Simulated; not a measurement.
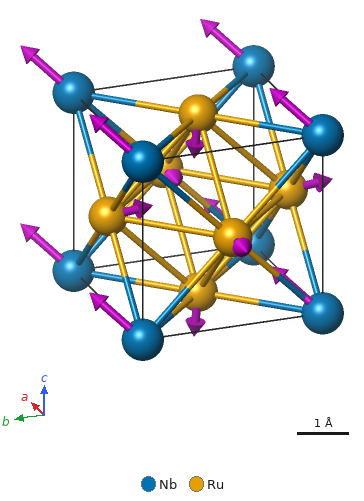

One vibrational mode of solid NbRu₃ at the zone centre. Displacements are drawn as purple arrows; their common scale and sign are arbitrary. A ball-and-stick model of the cell of the calculation, seen from a free direction.

All numbers below come from DFT PBEsol, scalar-relativistic, plane waves, PAW. Settings: plane-wave cutoff 420 eV; k-point mesh 12 × 12 × 12; occupations fermi dirac; smearing width 0.15 eV; no spin polarisation.

The frequencies depend somewhat on the k-mesh and the smearing.

What mode is this, and where does it lie in the spectrum?

This is the T₁u mode (triply degenerate; one member of the set is drawn) at 4.36 THz, the lowest optical level, infrared-active by symmetry. The kinetic energy is shared as Ru 55 %, Nb 45 %. The crystal is a metal, so free carriers screen the infrared response.

Cost: a run of the PBEsol phonon calculation behind this took 4 min on one thread of Arm Neoverse V2, with a peak memory of 2.1 GiB. The host was shared, so the time is rough. The program was a development build.
